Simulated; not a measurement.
## Run report: Zn6S5 (charge +1), geometry relaxation (part 3 of 3)

Continued. System: Zn6S5 (defect cell, 11 atoms in the cell, total charge +1). Method: DFT PBE, scalar-relativistic, plane waves, PAW, spin-polarised; cutoff 420 eV, 2×2×2 k-mesh, Gaussian smearing of 0.01 eV, collinear spins. The structure derives from a Materials Project entry. It belongs to a series of runs on one base structure; here: S vacancy (site b), charge +1, atoms relaxed at the host's cell.

Geometry of the input (Å; fractional positions):
```
0.0000  0.0000  -6.3046
-5.7661  -3.3291  0.0000
0.0000  6.6581  0.0000
Zn 0.9489  0.6667  0.6667
Zn 1.0070  1.0000  0.3333
Zn 1.0070  0.3333  1.0000
Zn 0.5109  0.3684  0.3684
Zn 0.5109  0.6667  0.9650
Zn 0.5109  0.9650  0.6667
S  0.6263  1.0000  0.3333
S  0.6263  0.3333  1.0000
S  0.1255  0.3444  0.3444
S  0.1255  0.6667  0.9889
S  0.1255  0.9889  0.6667
```

File populations.tsv:
```
# site	symbol	l	j	q_up	q_dn
# orbitals = lowdin
# n_electrons = 101.000000
# spilling = 0.012727
0	Zn	0_4S	-	0.387285	0.380079
0	Zn	2_3D	-	4.984315	4.984342
1	Zn	0_4S	-	0.360973	0.360889
1	Zn	2_3D	-	4.986590	4.986380
2	Zn	0_4S	-	0.360973	0.360889
2	Zn	2_3D	-	4.986590	4.986380
3	Zn	0_4S	-	0.457181	0.402055
3	Zn	2_3D	-	4.987690	4.987465
4	Zn	0_4S	-	0.457181	0.402055
4	Zn	2_3D	-	4.987690	4.987465
5	Zn	0_4S	-	0.457181	0.402055
5	Zn	2_3D	-	4.987690	4.987465
6	S	0_3S	-	0.933786	0.933978
6	S	1_3P	-	2.579615	2.562640
7	S	0_3S	-	0.933786	0.933978
7	S	1_3P	-	2.579615	2.562640
8	S	0_3S	-	0.925723	0.924636
8	S	1_3P	-	2.592233	2.579302
9	S	0_3S	-	0.925723	0.924636
9	S	1_3P	-	2.592233	2.579302
10	S	0_3S	-	0.925723	0.924636
10	S	1_3P	-	2.592233	2.579302
```

Trajectory as extended XYZ (Å, eV, eV/Å), 8 frames, from step=1 to step=8:
```
11
Lattice="0.0000 0.0000 -6.3046 -5.7661 -3.3291 0.0000 0.0000 6.6581 0.0000" Properties=species:S:1:pos:R:3:forces:R:3 step=1 energy=-24435.53491
Zn   -3.8441    2.2194   -5.9823    0.0000   0.0000  -1.0808
Zn   -5.7661   -1.1097   -6.3490    0.0000   0.0000  -0.1299
Zn   -1.9220    5.5484   -6.3490    0.0000   0.0000  -0.1299
Zn   -2.1241    1.2263   -3.2210    0.7179  -0.4145   0.4703
Zn   -3.8441    4.2055   -3.2210    0.0000   0.8289   0.4703
Zn   -5.5641    1.2263   -3.2210   -0.7179  -0.4145   0.4703
S    -5.7661   -1.1097   -3.9485    0.0000   0.0000  -0.1165
S    -1.9220    5.5484   -3.9485    0.0000   0.0000  -0.1165
S    -1.9859    1.1465   -0.7913   -0.1063   0.0613   0.0541
S    -3.8441    4.3651   -0.7913    0.0000  -0.1227   0.0541
S    -5.7023    1.1465   -0.7913    0.1063   0.0613   0.0541
11
Lattice="0.0000 0.0000 -6.3046 -5.7661 -3.3291 0.0000 0.0000 6.6581 0.0000" Properties=species:S:1:pos:R:3:forces:R:3 step=2 energy=-24436.10493
Zn   -3.8441    2.2194   -6.1628    0.0000   0.0000  -0.6468
Zn   -5.7661   -1.1097   -6.3639    0.0000   0.0000   0.0045
Zn   -1.9220    5.5484   -6.3639    0.0000   0.0000   0.0045
Zn   -1.9716    1.1383   -3.1426    0.4341  -0.2506   0.1894
Zn   -3.8441    4.3816   -3.1426    0.0000   0.5013   0.1894
Zn   -5.7166    1.1383   -3.1426   -0.4341  -0.2506   0.1894
S    -5.7661   -1.1097   -3.9882    0.0000   0.0000   0.1825
S    -1.9220    5.5484   -3.9882    0.0000   0.0000   0.1825
S    -1.9505    1.1261   -0.7732   -0.1358   0.0784  -0.0984
S    -3.8441    4.4058   -0.7732    0.0000  -0.1568  -0.0984
S    -5.7376    1.1261   -0.7732    0.1358   0.0784  -0.0984
11
Lattice="0.0000 0.0000 -6.3046 -5.7661 -3.3291 0.0000 0.0000 6.6581 0.0000" Properties=species:S:1:pos:R:3:forces:R:3 step=3 energy=-24436.35167
Zn   -3.8441    2.2194   -6.3628    0.0000   0.0000  -0.3122
Zn   -5.7661   -1.1097   -6.3287    0.0000   0.0000  -0.0202
Zn   -1.9220    5.5484   -6.3287    0.0000   0.0000  -0.0202
Zn   -1.8272    1.0550   -3.1103    0.0539  -0.0311   0.1910
Zn   -3.8441    4.5482   -3.1103    0.0000   0.0623   0.1910
Zn   -5.8609    1.0550   -3.1103   -0.0539  -0.0311   0.1910
S    -5.7661   -1.1097   -3.9544    0.0000   0.0000  -0.1892
S    -1.9220    5.5484   -3.9544    0.0000   0.0000  -0.1892
S    -1.9267    1.1124   -0.7848   -0.0256   0.0148   0.0526
S    -3.8441    4.4334   -0.7848    0.0000  -0.0296   0.0526
S    -5.7615    1.1124   -0.7848    0.0256   0.0148   0.0526
11
Lattice="0.0000 0.0000 -6.3046 -5.7661 -3.3291 0.0000 0.0000 6.6581 0.0000" Properties=species:S:1:pos:R:3:forces:R:3 step=4 energy=-24436.39648
Zn   -3.8441    2.2194   -6.4938    0.0000   0.0000  -0.1211
Zn   -5.7661   -1.1097   -6.3244    0.0000   0.0000   0.0423
Zn   -1.9220    5.5484   -6.3244    0.0000   0.0000   0.0423
Zn   -1.7800    1.0277   -3.0715   -0.0051   0.0029  -0.0295
Zn   -3.8441    4.6028   -3.0715    0.0000  -0.0059  -0.0295
Zn   -5.9081    1.0277   -3.0715    0.0051   0.0029  -0.0295
S    -5.7661   -1.1097   -3.9703    0.0000   0.0000   0.0274
S    -1.9220    5.5484   -3.9703    0.0000   0.0000   0.0274
S    -1.9132    1.1046   -0.7722   -0.0071   0.0041   0.0235
S    -3.8441    4.4490   -0.7722    0.0000  -0.0082   0.0235
S    -5.7750    1.1046   -0.7722    0.0071   0.0041   0.0235
11
Lattice="0.0000 0.0000 -6.3046 -5.7661 -3.3291 0.0000 0.0000 6.6581 0.0000" Properties=species:S:1:pos:R:3:forces:R:3 step=5 energy=-24436.40818
Zn   -3.8441    2.2194   -6.5894    0.0000   0.0000  -0.0924
Zn   -5.7661   -1.1097   -6.3054    0.0000   0.0000   0.0458
Zn   -1.9220    5.5484   -6.3054    0.0000   0.0000   0.0458
Zn   -1.7796    1.0274   -3.0695   -0.0385   0.0222   0.0062
Zn   -3.8441    4.6033   -3.0695    0.0000  -0.0444   0.0062
Zn   -5.9086    1.0274   -3.0695    0.0385   0.0222   0.0062
S    -5.7661   -1.1097   -3.9561    0.0000   0.0000  -0.0165
S    -1.9220    5.5484   -3.9561    0.0000   0.0000  -0.0165
S    -1.9031    1.0988   -0.7645   -0.0224   0.0129   0.0051
S    -3.8441    4.4606   -0.7645    0.0000  -0.0259   0.0051
S    -5.7850    1.0988   -0.7645    0.0224   0.0129   0.0051
11
Lattice="0.0000 0.0000 -6.3046 -5.7661 -3.3291 0.0000 0.0000 6.6581 0.0000" Properties=species:S:1:pos:R:3:forces:R:3 step=6 energy=-24436.42105
Zn   -3.8441    2.2194   -6.7865    0.0000   0.0000  -0.0114
Zn   -5.7661   -1.1097   -6.2654    0.0000   0.0000   0.0115
Zn   -1.9220    5.5484   -6.2654    0.0000   0.0000   0.0115
Zn   -1.8047    1.0419   -3.0648   -0.0079   0.0046   0.0514
Zn   -3.8441    4.5743   -3.0648    0.0000  -0.0091   0.0514
Zn   -5.8835    1.0419   -3.0648    0.0079   0.0046   0.0514
S    -5.7661   -1.1097   -3.9279    0.0000   0.0000  -0.0530
S    -1.9220    5.5484   -3.9279    0.0000   0.0000  -0.0530
S    -1.8875    1.0897   -0.7489   -0.0493   0.0285  -0.0200
S    -3.8441    4.4786   -0.7489    0.0000  -0.0569  -0.0200
S    -5.8007    1.0897   -0.7489    0.0493   0.0285  -0.0200
11
Lattice="0.0000 0.0000 -6.3046 -5.7661 -3.3291 0.0000 0.0000 6.6581 0.0000" Properties=species:S:1:pos:R:3:forces:R:3 step=7 energy=-24436.42176
Zn   -3.8441    2.2194   -6.8007    0.0000   0.0000   0.0105
Zn   -5.7661   -1.1097   -6.2677    0.0000   0.0000   0.0096
Zn   -1.9220    5.5484   -6.2677    0.0000   0.0000   0.0096
Zn   -1.8005    1.0395   -3.0555   -0.0011   0.0007  -0.0250
Zn   -3.8441    4.5791   -3.0555    0.0000  -0.0013  -0.0250
Zn   -5.8877    1.0395   -3.0555    0.0011   0.0007  -0.0250
S    -5.7661   -1.1097   -3.9335    0.0000   0.0000   0.0131
S    -1.9220    5.5484   -3.9335    0.0000   0.0000   0.0131
S    -1.8931    1.0930   -0.7483    0.0276  -0.0159   0.0063
S    -3.8441    4.4721   -0.7483    0.0000   0.0319   0.0063
S    -5.7950    1.0930   -0.7483   -0.0276  -0.0159   0.0063
11
Lattice="0.0000 0.0000 -6.3046 -5.7661 -3.3291 0.0000 0.0000 6.6581 0.0000" Properties=species:S:1:pos:R:3:forces:R:3 step=8 energy=-24436.42207
Zn   -3.8441    2.2194   -6.7927    0.0000   0.0000  -0.0002
Zn   -5.7661   -1.1097   -6.2654    0.0000   0.0000  -0.0026
Zn   -1.9220    5.5484   -6.2654    0.0000   0.0000  -0.0026
Zn   -1.8040    1.0415   -3.0598    0.0003  -0.0001   0.0042
Zn   -3.8441    4.5751   -3.0598    0.0000   0.0003   0.0042
Zn   -5.8842    1.0415   -3.0598   -0.0003  -0.0001   0.0042
S    -5.7661   -1.1097   -3.9318    0.0000   0.0000  -0.0022
S    -1.9220    5.5484   -3.9318    0.0000   0.0000  -0.0022
S    -1.8907    1.0916   -0.7492   -0.0060   0.0035  -0.0010
S    -3.8441    4.4749   -0.7492    0.0000  -0.0069  -0.0010
S    -5.7974    1.0916   -0.7492    0.0060   0.0035  -0.0010
```

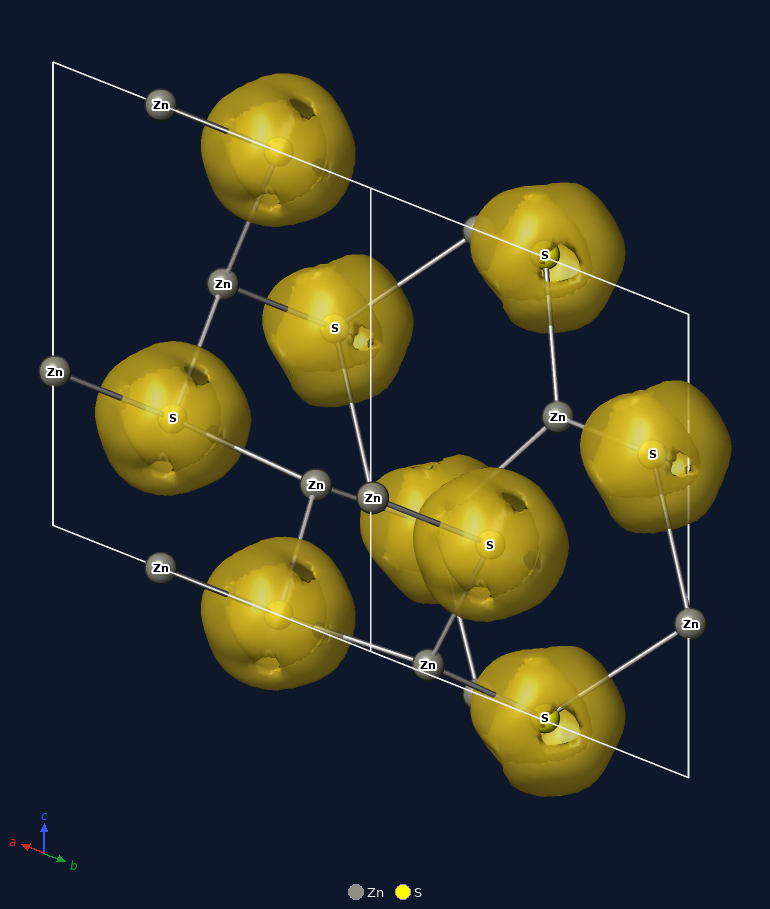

Figure 1. Isosurface of the ELF at 0.8 (yellow), seen along [110]. Only the valence region is drawn (cores and ρ < 0.01 e/Å³ removed). Sticks mark near contacts. The outline is the calculation cell. Values along some short contacts: Zn–S (2.27 Å): the ELF is about 0.60 at the midpoint; a polar contact without a shared pair, in a metal. Zn–S (2.31 Å): the ELF is about 0.55 at the midpoint (a polar contact without a shared pair, in a metal). The fields are those of the smooth PAW valence density.

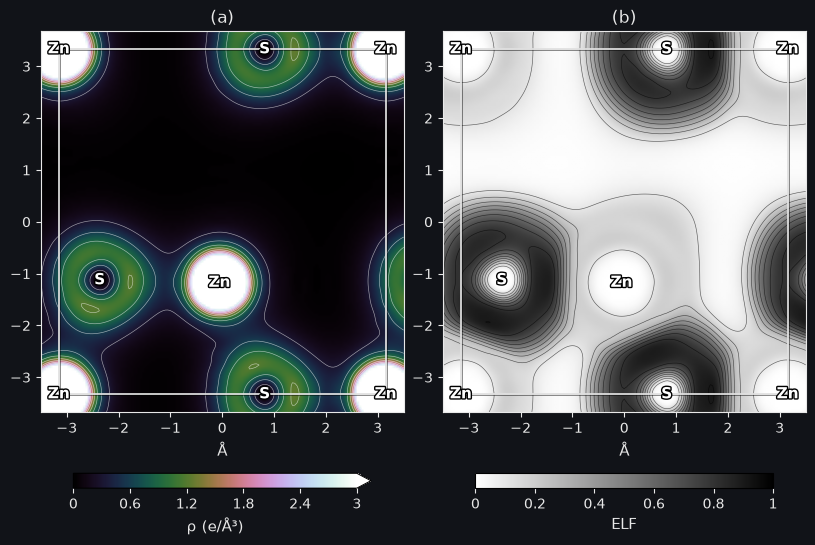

Figure 2. (a) valence charge density (pseudo); (b) ELF on the (010) plane of the calculation cell. The section cuts through Zn and S sites. Zn–S (2.31 Å): ρ is about 0.52 e/Å³ halfway; the ELF is about 0.55 at the midpoint; no shared pair; the contact is polar. Away from the nuclei the density in this plane falls to 0.009 e/Å³ at its lowest.

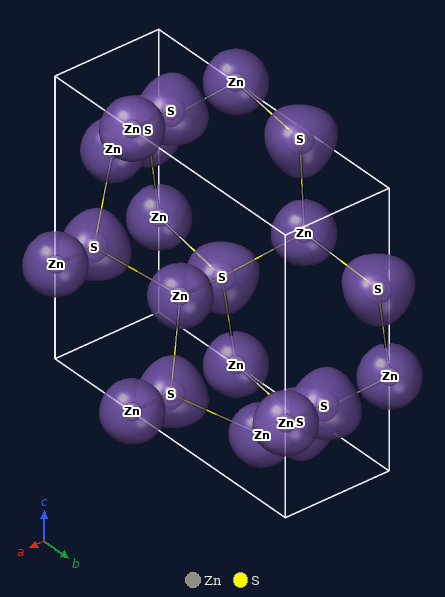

Figure 3. Isosurface of the valence charge density (pseudo) at 0.8 e/Å³ (purple), seen slightly off an axis. Sticks mark near contacts. The outline is the calculation cell. At this value the density breaks into separate islands; it holds about 65 % of the electrons treated as valence. It is pinched off along the Zn–S (2.27 Å) and Zn–S (2.31 Å) contacts. On the grid the lowest density along these lines, outside the cores, is 0.53 e/Å³ (Zn–S, 2.27 Å) and 0.48 e/Å³ (Zn–S, 2.31 Å).

Cost: the PBE relaxation behind this (11 atoms in its input) took 26 s (wall time) on 4 threads of Arm Neoverse V1, with a peak memory of 0.65 GiB. The command was `dft run input.yaml --threads 4 --pin off --max-ram 10240MiB --backend cpu --events-out ev --progress --plain --runs-dir out`. The machine was shared, and the program was a development build.
